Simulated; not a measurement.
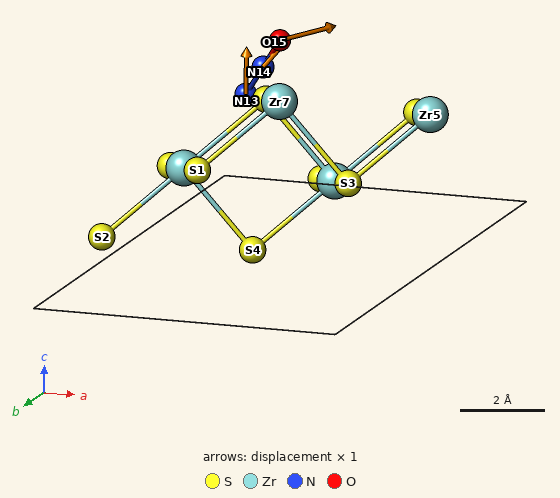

This is a constrained relaxation of a slab of composition Zr$_{4}$S$_{8}$N$_{2}$O (cut from the P-3m1 phase). The starting structure is drawn; orange arrows show the displacements, at their true length.

Style: ball-and-stick. Shown: the cell of the calculation, outlined in the plane, without the vacuum (origin shifted), from a free direction.

Case: 1 N2O a cell, flat, over a bridge S-S site. The slab is the (0 0 1) face of ZrS2 with N2O on it. 4 atoms are held fixed.

Computed with DFT PBE+D3(BJ), scalar-relativistic, plane waves, PAW. Settings: plane-wave cutoff 420 eV; k-point mesh 3 × 3 × 1; occupations gaussian; smearing width 0.05 eV; no spin polarisation; dipole correction; atoms relaxed in a fixed cell; force threshold 0.04 eV/Å; at most 100 steps.

### Which element moves most?

Oxygen: up to 1.62 Å, against 1.19 Å for nitrogen.

### Describe the change and its energy.

The atom that moves furthest is the O atom (1.62 Å at 62° to the normal (+c side)). Largest moves by element: O 1.62 Å, N 1.19 Å. Zr and S stay in place. The cell stays as it was. Some distances before and after: N–N 1.230 → 1.137 Å, N–O 1.208 → 1.189 Å. After 23 accepted moves (28 points after the start) the energy has fallen by 1.152 eV per cell of the calculation. The largest force component goes from 7.3 to 0.0031 eV/Å. The line search rejected the trial steps at points 8, 16, 26 of the run, counted from 0. 2 steps only repeated the SCF at the same geometry. The forces were under the threshold at step 13 (counted from 0), but the run went on from there.

Limits of the set-up: the periodic images lie only 7.3 Å apart, so the values are limited by the cell's size.

Cost: the PBE+D3(BJ) relaxation behind this (15 atoms in its input) needed 5.2 min (wall time) on 2 threads of Intel Xeon 6975P-C (Granite Rapids), with a peak memory of 1.4 GiB. Launch command: `dft run input.yaml --threads 2 --pin off --max-ram 6144MiB --backend cpu --events-out ev --progress --plain --runs-dir out`. The host was shared, and the program was a development build.
